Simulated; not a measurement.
This input was run:

```yaml
crystal:
  lattice:
    - [0.0, 3.2735, 3.2735]
    - [3.2735, 0.0, 3.2735]
    - [3.2735, 3.2735, 0.0]
  atoms:
    - { symbol: S, position: [0.0, 0.0, 0.0] }
    - { symbol: Na, position: [0.75, 0.75, 0.75] }
    - { symbol: Na, position: [0.25, 0.25, 0.25] }
kpoints:
  mp_grid: { grid: [7, 7, 7] }
  band_path:
    path:
      - [0.0, 0.0, 0.0]
      - [0.5, 0.0, 0.5]
      - [0.5, 0.25, 0.75]
      - [0.375, 0.375, 0.75]
      - [0.0, 0.0, 0.0]
      - [0.5, 0.5, 0.5]
      - [0.625, 0.25, 0.625]
      - [0.5, 0.25, 0.75]
    npoints: 12
scf:
  occupations: { method: fermi_dirac, width: 0.05 }
hamiltonian:
  xc: pbesol
  pseudopotentials:
    kind: all_electron
    lapw: { basis_error: 0.002 }
    relativity: none
output:
  forces: true
  stress: true
  eigenvalues: true
```

System: antifluorite-type Na₂S, space group Fm-3m, 3 atoms in the primitive cell.

PBEsol, all-electron LAPW, non-relativistic, no spin polarisation, no spin-orbit coupling, 7×7×7 k mesh.

What does the calculation give for the electronic structure? The path is Γ–X–W–K–Γ–L–U–W.

The material is gapped. The gap along this path is 2.41 eV and direct: both edges lie at Γ. Three bands meet at the valence-band top at Γ: it is triply degenerate (spin aside). The top valence band spans 0.6 eV and the lowest conduction band 2.9 eV. The direct gaps are 4.77 eV at U, 4.87 eV at L and 5.27 eV at W.

LDA, GGA and most meta-GGA functionals understate gaps.

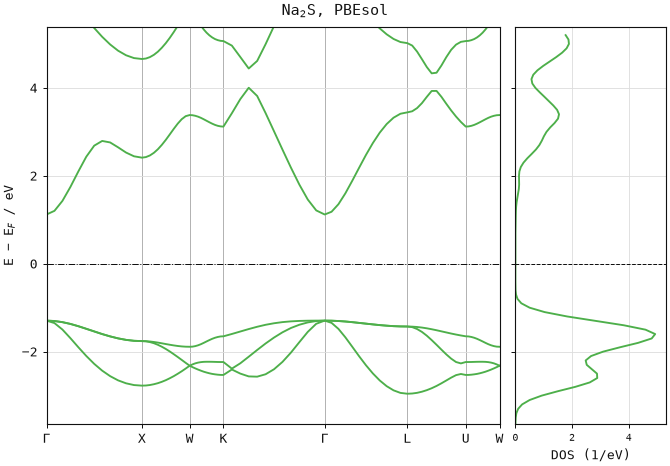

Band structure and density of states. Energies are counted from the Fermi level. The path runs straight from each named point to the next. The DOS curve is built from the levels of the k mesh with Gaussians 0.55 eV wide, which also blur the band edges; ripples of that width can come from the mesh.

Timing: the PBEsol band structure behind this (3 atoms in its input) took 3.2 s (wall time) on 2 threads of AMD EPYC 7R32 (Zen 2), with a peak memory of 0.26 GiB. Launch command: `dft run input.yaml --threads 2 --pin off --max-ram 8192MiB --backend cpu --events-out ev --progress --plain --runs-dir out`. The host was shared, and the program was a development build.
